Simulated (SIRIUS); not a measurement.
System: zincblende AlP, space group F-43m, 2 atoms in the primitive cell. The cell is scaled uniformly. Computed with SIRIUS 7.12.0: WC, all-electron FP-LAPW, no spin polarisation, no spin-orbit coupling, 8×8×8 k mesh.

At a = 5.451 Å the lowest conduction levels at the points plotted lie 1.44 eV (X), 2.32 eV (K), 2.75 eV (L) and 3.22 eV (Γ) above the valence top at Γ.

> How does each level move from a = 5.340 Å to a = 5.558 Å?

X rises by 0.23 eV, K rises by 0.10 eV, L falls by 0.45 eV and Γ falls by 1.01 eV. Straight lines against ln V have slopes of +1.9 eV at X, +0.8 eV at K, −3.7 eV at L and −8.4 eV at Γ. The lowest is the one at X, over the whole range, so among these points the gap stays indirect.

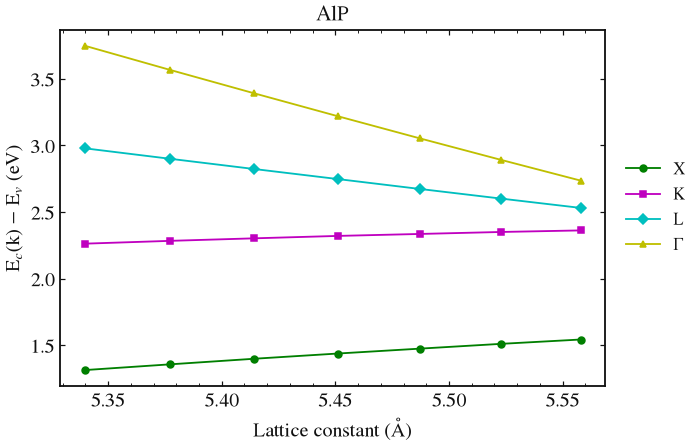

Lowest conduction level at each named k point, counted from the valence-band top at Γ.

| cell | X (eV) | K (eV) | L (eV) | Γ (eV) |
| --- | --- | --- | --- | --- |
| a = 5.340 Å | 1.31 | 2.26 | 2.98 | 3.75 |
| a = 5.377 Å | 1.36 | 2.28 | 2.90 | 3.57 |
| a = 5.414 Å | 1.40 | 2.30 | 2.82 | 3.39 |
| a = 5.451 Å | 1.44 | 2.32 | 2.75 | 3.22 |
| a = 5.487 Å | 1.47 | 2.34 | 2.67 | 3.05 |
| a = 5.523 Å | 1.51 | 2.35 | 2.60 | 2.89 |
| a = 5.558 Å | 1.54 | 2.36 | 2.53 | 2.74 |

LDA, GGA and most meta-GGA functionals understate gaps.

Time and hardware: 7 timed runs behind this (WC equation of state; inputs of 2 atoms) took 28 to 31 s of wall time each (median 29 s), on one thread of Arm Neoverse V2. The hosts were shared with other jobs.
